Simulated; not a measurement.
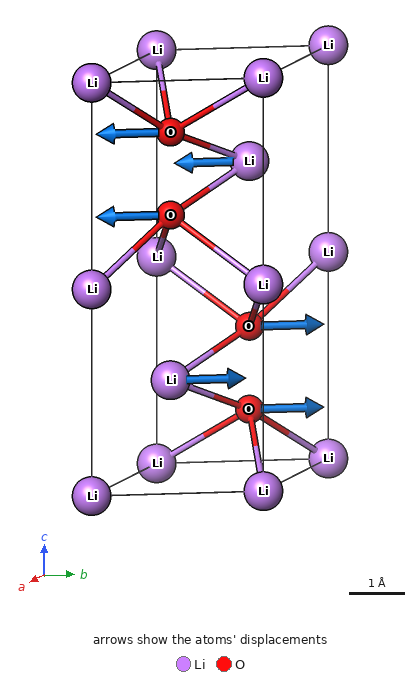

The lowest optical mode of crystalline LiO, space group P6₃/mmc (No. 194), at the zone centre. The blue arrows are the displacements of the atoms (eigenvector over the root of the mass), of arbitrary overall length and sign. Style: ball-and-stick. Shown: the cell of the calculation, slightly off an axis.

All numbers below come from DFT PBE, scalar-relativistic, plane waves, PAW. Settings: plane-wave cutoff 420 eV; k-point mesh 12 × 12 × 4; occupations gaussian; smearing width 0.05 eV; no spin polarisation.

Frequencies are those without the non-analytic (LO–TO) term.

Is this crystal at a minimum with respect to the drawn distortion?

Yes: this softest mode has a real frequency, and so have all others here. That speaks for this wave vector alone: the rest of the zone wasn't checked in this run. This is the E₂g mode (doubly degenerate; one member of the set is drawn) at 15.1 meV, the lowest optical level, Raman-active by symmetry. The Li (2a) atoms stay at rest; all motion is along b; atoms of one kind move against one another, with no net shift of any sublattice; the kinetic energy is shared as O 84 %, Li 16 %.

The PBE phonon run behind this took 54 s of wall time on 2 threads of Arm Neoverse V1, with a peak memory of 0.58 GiB. Launch command: `dft run input.yaml --threads 2 --pin off --max-ram 5120MiB --backend cpu --events-out ev --progress --plain --runs-dir out`. The host was shared, so the time is rough. The program was a development build.
